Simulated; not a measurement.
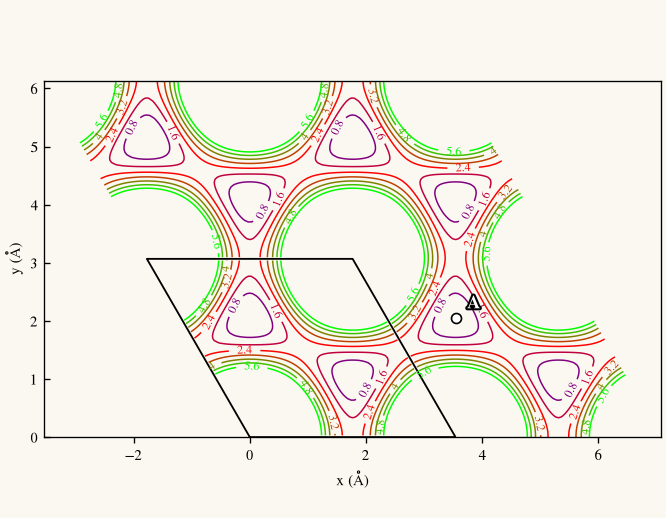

A bilayer of two PtS₂ sheets (1T type) (6 atoms in the cell). The upper layer of a bilayer is slid over the lower one; relaxed at each slide: nothing; the origin of the map has S4 above S3; the distance between the facing planes is held at 3.84 Å. Places are given modulo a cell vector. The map is drawn in real space over the plane of the slide. Grid: 6 × 6 points; 10 points were computed and 26 follow by symmetry. All energies are given in mJ/m² relative to the lowest grid point. At a held distance the lowest stacking need not be the one that binds best once the distance relaxes. These are results of DFT PBE+D3(BJ), scalar-relativistic, plane waves, PAW, not measurements. Settings: cutoff 420 eV, k-mesh 9×9×1, gaussian smearing 0.05 eV, no spin polarisation.

Drawn: contour lines labelled in mJ/m² (none above 5.6), the outline of one cell of the 2 × 2 shown, the point A. Between grid points the surface is interpolated.

Q: Find the lowest pass out of the well at A.

A: The easiest path leads from the well at (2/6, 4/6) of the cell vectors to a well of about the same depth at (4/6, 2/6) of the cell vectors. Its highest point lies about 2 mJ/m² above the bottom of the first well on the interpolated surface, at (0/6, 3/6) of the cell vectors. This is the barrier on the constrained surface; relaxing the other coordinates would change it.

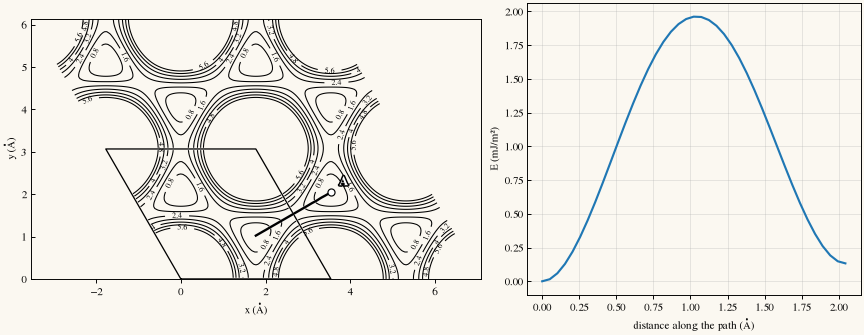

The picture shows contour lines labelled in mJ/m² (none above 5.6), a line along the lowest path, the outline of one cell of the 2 × 2 shown, the energy along the path at the right. Between grid points the surface is interpolated.

PAW datasets: the set soft_1.

The run behind this (6 atoms in its input) took 5.6 min of wall time on one thread of Arm Neoverse V1. Launch command: `dft run input.yaml --threads 1 --pin off --max-ram 3072MiB --backend cpu --events-out ev --progress --plain --runs-dir out`. The host was shared, and the program was a development build.
